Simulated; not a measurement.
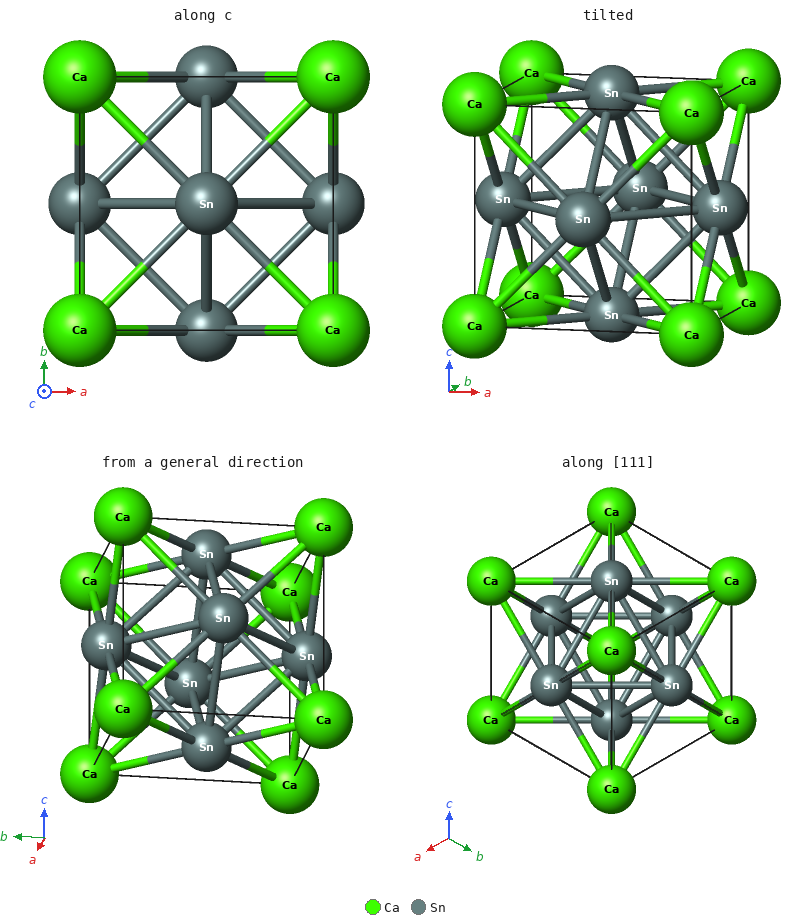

This ball-and-stick model is shown along the c axis, slightly off an axis, from a general direction and along [111]. The wireframe shows the conventional unit cell.

Q: Determine the stoichiometry.

A: CaSn3. The cell holds 1 Ca, 3 Sn, counting shared atoms by their share.

Q: Identify the Bravais lattice.

A: Primitive cubic.

Q: Does the bonding give isolated units, chains, sheets or a framework?

A: The bonds build a three-dimensional framework.

The structure was taken from a structure as deposited in the Crystallography Open Database. Earlier steps of the study may have refined or changed the cell and positions. It was the input of a calculation with the program.

Run time: the PBEsol phonon run behind this took 4 min on one thread of Intel Xeon Platinum 8375C (Ice Lake), with a peak memory of 2.5 GiB. The host was shared, so the time is rough. The program was a development build.
